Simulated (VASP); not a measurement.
System: wurtzite CdS, space group P6_3mc, 4 atoms in the cell.

```cif
data_structure
_symmetry_space_group_name_H-M 'P6_3mc'
_symmetry_Int_Tables_number 186
_cell_length_a 4.0835
_cell_length_b 4.0835
_cell_length_c 6.6574
_cell_angle_alpha 90.000
_cell_angle_beta 90.000
_cell_angle_gamma 120.000
_cell_volume 96.14
loop_
_atom_site_label
_atom_site_type_symbol
_atom_site_symmetry_multiplicity
_atom_site_Wyckoff_symbol
_atom_site_fract_x
_atom_site_fract_y
_atom_site_fract_z
_atom_site_occupancy
Cd1 Cd 2 b 0.33333 0.66667 0.99957 1
S1 S 2 b 0.33333 0.66667 0.37543 1
```

VASP; LDA, VASP PAW LDA potentials, release 64 (Cd, S), no spin polarisation, no spin-orbit coupling, 9×9×4 k mesh, 520 eV cutoff.

What does the calculation give for the electronic structure?

There is a gap; over the k points computed it is 1.04 eV (direct to within 0.02 eV). Within the window shown, the tallest peak of the filled states lies 1.3 eV under the valence-band top, at about 4.8 states per eV and cell.

LDA, GGA and most meta-GGA functionals understate gaps. The cell was derived from a database entry in an earlier step, so it needn't be the measured one.

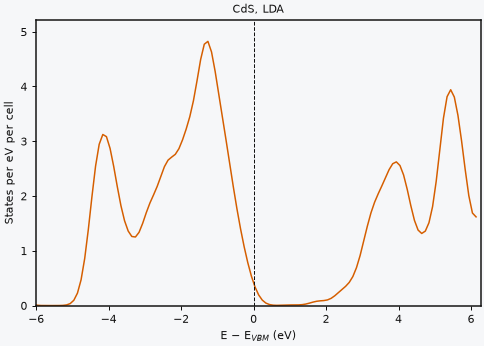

Density of states. Energies are counted from the top of the valence band. The DOS curve is built from the levels of the k mesh with Gaussians 0.55 eV wide, which also blur the band edges; ripples of that width can come from the mesh.

The LDA band structure behind this (4 atoms in its input) needed 2.2 min of wall time on one MPI rank of Intel Xeon Platinum 8488C (Sapphire Rapids). Launch command: `mpirun -np 1 vasp_std > vasp.out`. The host was shared with other jobs, which can slow a run.
